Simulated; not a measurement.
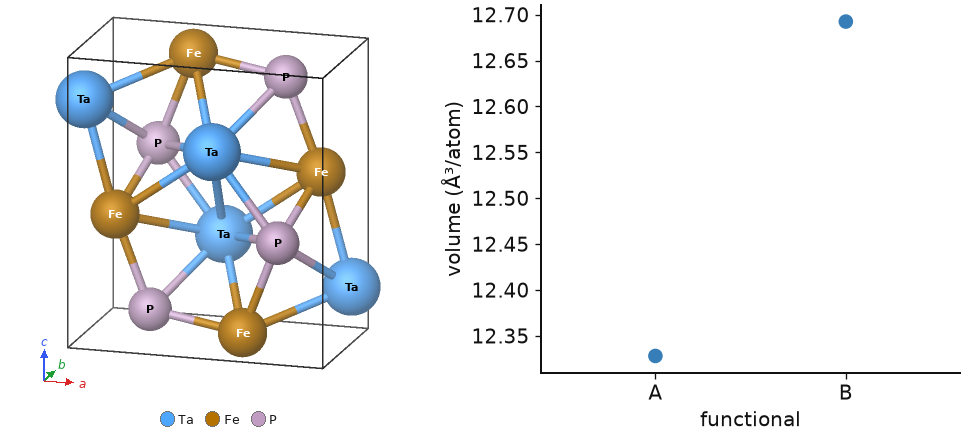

Plotted: volume by functional for TaFeP, space group Pnma (No. 62). The labels are replaced by letters. In alphabetical order the cases are: PBE; PBEsol. The conventional cell is drawn beside the plot.

The given structure:
```yaml
crystal:
  lattice:
    - [6.08490, 0.00000, 0.00000]
    - [0.00000, 3.56711, 0.00000]
    - [0.00000, 0.00000, 6.87714]
  atoms:
    - { symbol: Ta, position: [0.52068, 0.25000, 0.67682] }
    - { symbol: Ta, position: [0.02068, 0.25000, 0.82318] }
    - { symbol: Ta, position: [0.97932, 0.75000, 0.17682] }
    - { symbol: Ta, position: [0.47932, 0.75000, 0.32318] }
    - { symbol: Fe, position: [0.35917, 0.75000, 0.93639] }
    - { symbol: Fe, position: [0.14083, 0.25000, 0.43639] }
    - { symbol: Fe, position: [0.85917, 0.75000, 0.56361] }
    - { symbol: Fe, position: [0.64083, 0.25000, 0.06361] }
    - { symbol: P, position: [0.77819, 0.25000, 0.38173] }
    - { symbol: P, position: [0.27819, 0.25000, 0.11827] }
    - { symbol: P, position: [0.22181, 0.75000, 0.61827] }
    - { symbol: P, position: [0.72181, 0.75000, 0.88173] }
```

How it was computed, with an electronic-structure code: volume and cell lengths of one structure relaxed by several density functionals; plane waves with PAW datasets, Γ-centred k mesh. All runs: no spin polarisation.

occupations Gaussian; smearing width 0.1 eV.

The space group named is that of the starting cell.

Q: Which letter stands for which functional?

A: A: PBEsol (12.3 Å³/atom); B: PBE (12.7 Å³/atom).

Caveats: no spin polarisation, a magnetic state may lie lower.

Wall-clock times with 12 atoms in the input, where recorded: PBEsol cell relaxation, 4.6 min; PBE cell relaxation, 4.9 min. They ran on 2 threads of Arm Neoverse V2. Launch command: `dft run input.yaml --threads 2 --pin off --max-ram 5120MiB --backend cpu --events-out ev --progress --plain --runs-dir out`. This isn't a like-for-like benchmark. The hosts were shared, so the times are rough. The program was a development build.
